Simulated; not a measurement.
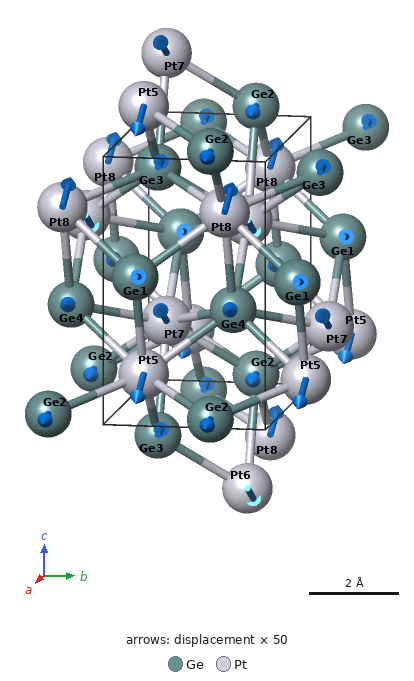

A relaxation of crystalline GePt (set up in Pnma). The starting structure is drawn; blue arrows show the displacements (the part carried along by the change of the cell is left out), magnified 50 times.

Style: ball-and-stick. Shown: the cell of the calculation, slightly off an axis.

Case: relaxed again under DFT PBE+D3(BJ), scalar-relativistic, plane waves, PAW.

The calculation used DFT PBE+D3(BJ), scalar-relativistic, plane waves, PAW. (plane-wave cutoff 420 eV; k-point mesh 6 × 10 × 6; occupations gaussian; smearing width 0.1 eV; no spin polarisation; cell and atoms relaxed; force threshold 0.005 eV/Å; at most 50 steps)

Question: Atoms of which element are displaced furthest, and by how much?

Answer: Platinum: up to 0.023 Å, against 0.014 Å for germanium.

Question: What happened in the run?

Answer: The largest moves relative to the cell, 0.023 Å, are those of Pt5, Pt6, Pt7 and Pt8. Pt5 goes along [2 0 −1]. Largest moves by element: Pt 0.023 Å, Ge 0.014 Å. The drawn cell changes as follows: a 5.829 → 5.766 Å (−1.1 %), b 3.744 → 3.698 Å (−1.2 %), c 6.189 → 6.111 Å (−1.3 %); the volume changes by −3.5 %. Among the contacts that change: Ge1–Pt5 2.678 → 2.638 Å, Ge1–Pt6 2.703 → 2.665 Å, Ge1–Pt8 2.552 → 2.530 Å, Ge1–Pt7 2.512 → 2.499 Å. The space group stays Pnma (No. 62). The energy falls by 80.2 meV per cell of the calculation in 5 accepted moves (7 points after the start). Largest force component: 0.007 eV/Å at the start, 0.00062 eV/Å at the end. Pressure: −5.23 GPa at the start and 0.01 GPa at the end. The line search rejected the trial step at point 1 of the run, counted from 0. At 1 point the geometry stayed and the basis and grid were re-selected for the new cell (energy shift of 1.9 meV per cell of the calculation at most each time).

The PBE+D3(BJ) cell relaxation behind this (8 atoms in its input) took 3.9 min of wall time on 2 threads of Arm Neoverse V2, with a peak memory of 0.95 GiB. Launch command: `dft run input.yaml --threads 2 --pin off --max-ram 5120MiB --backend cpu --events-out ev --progress --plain --runs-dir out`. The host was shared, so the time is rough. The program was a development build.
